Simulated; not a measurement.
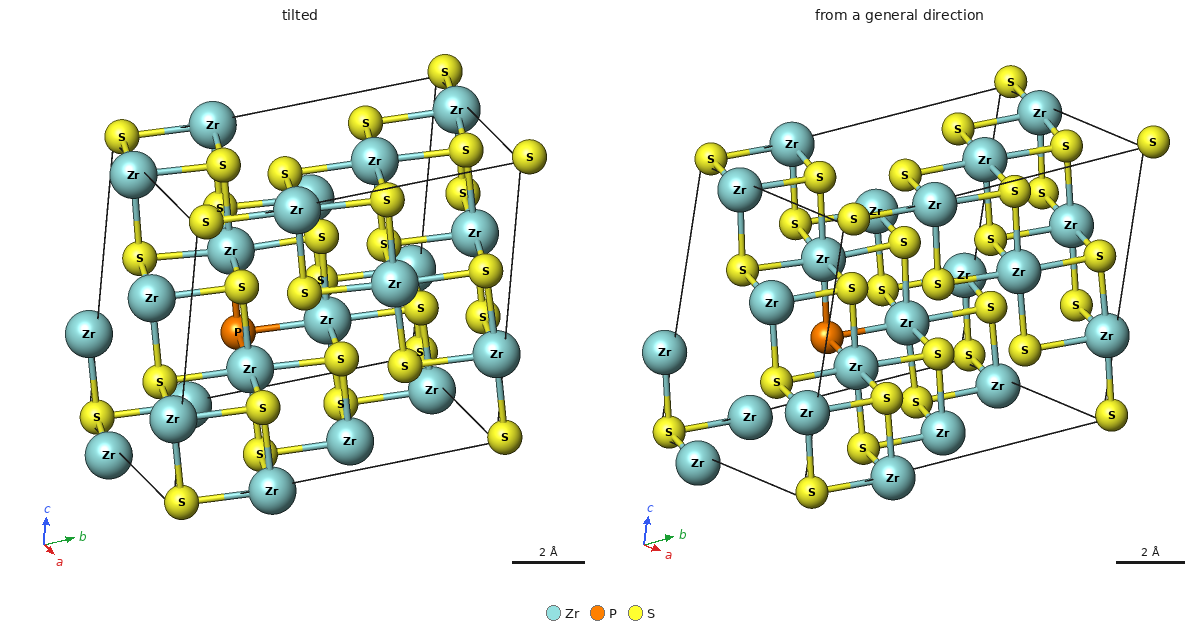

The crystal in a ball-and-stick representation, seen slightly off an axis and from a general direction. The lines enclose the supercell; boundary atoms appear with their images. The host is ZrS2, in a cell of 27 sites, and the cell carries a charge of -1.

**What kind of defect was put in?**

Phosphorus on a sulfur site (a substitutional impurity). It is bonded to three Zr in a trigonal pyramidal arrangement at about 2.5 Å. Not all metal-metal contacts are counted.

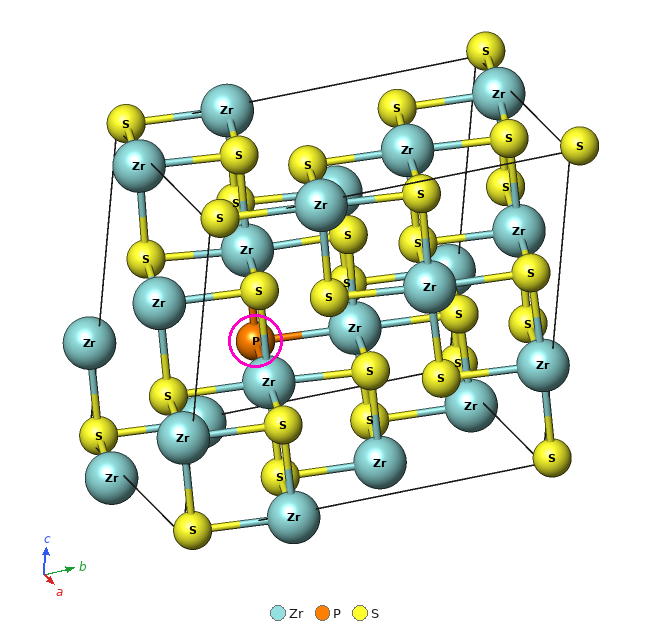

The same cell with a ring at the defect's site.

The atoms were relaxed in the host's cell with DFT PBE, scalar-relativistic, plane waves, PAW.

Timing: the PBE relaxation behind this (27 atoms in its input) took 92 s of wall time on 4 threads of Arm Neoverse V1, with a peak memory of 2 GiB. The machine was shared with other jobs. The program was a development build.
